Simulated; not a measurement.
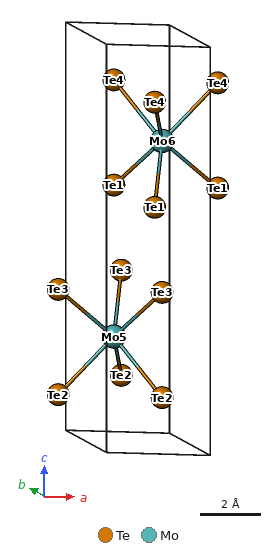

The starting point is crystalline Te₂Mo (set up in P6_3/mmc). A ball-and-stick model of the cell of the calculation, seen slightly off an axis.

The calculation used DFT PBEsol, scalar-relativistic, plane waves, PAW. Set-up: plane-wave cutoff 420 eV; k-point mesh 12 × 12 × 2; occupations gaussian; smearing width 0.02 eV; no spin polarisation.

Now this is done to it. Strain along c alone, −4.0 %, is applied. The other axes are held and the atoms relaxed.

Input
```yaml
crystal:
  lattice:
    - [3.4941841252, 0.0, 0.0]
    - [-1.7470920626, 3.0260522179, 0.0]
    - [0.0, 0.0, 13.4454027451]
  atoms:
    - { symbol: Te, position: [0.3333333333, 0.6666666667, 0.6187015262] }
    - { symbol: Te, position: [0.6666666667, 0.3333333333, 0.1187015262] }
    - { symbol: Te, position: [0.6666666667, 0.3333333333, 0.3812984738] }
    - { symbol: Te, position: [0.3333333333, 0.6666666667, 0.8812984738] }
    - { symbol: Mo, position: [0.3333333333, 0.6666666667, 0.25] }
    - { symbol: Mo, position: [0.6666666667, 0.3333333333, 0.75] }
basis:
  ecutwfc: 420
kpoints:
  mp_grid: { grid: [12, 12, 2] }
hamiltonian:
  xc: pbesol
scf:
  occupations: { method: gaussian, width: 0.02 }
output:
  forces: true
  stress: true
  eigenvalues: true
  write_density: true
  write_potential: true
  elf: true
  volumetric_format: npy
relax:
  adjacent_minimum: "off"
  f_tol: 0.008
  max_steps: 40
```

Launched with:
```bash
dft run input.yaml --threads 1 --pin off --max-ram 2560MiB --backend cpu --events-out ev --progress --plain --runs-dir out
```

### Predict the response.

The drawn cell changes as follows: a = b unchanged at 3.494 Å, c 14.006 → 13.445 Å (−4.0 %); the volume changes by −4.0 %. The largest moves relative to the cell, 0.064 Å, are those of Te1, Te2, Te3 and Te4. Te2 goes along −c. Mo stays in place. Among the bonded contacts that change: Mo–Te 2.707 → 2.702 Å. The space group stays P6_3/mmc (No. 194). The energy rises by 6.4 meV per atom. The pressure goes from 0.0 to 1.2 GPa. The principal stresses (compression positive) are 2.4 GPa along c and 0.6 GPa across it. The gap on the k-mesh: 0.77 eV before, 0.48 eV after.

Drawn alike, the variant:

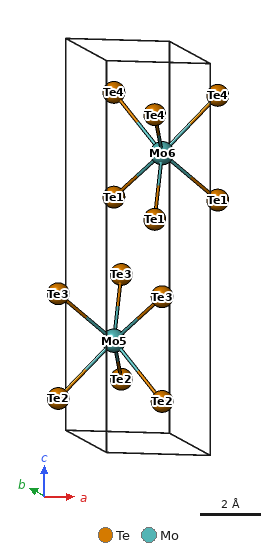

Wall times with 6 atoms in the input, where recorded: PBEsol single point, 16 s on one thread of Arm Neoverse V2; PBEsol relaxation, 56 s on one thread of Intel Xeon Platinum 8488C (Sapphire Rapids). The times give a sense of scale, and aren't a controlled comparison. The hosts were shared, so the times are rough. The program was a development build.
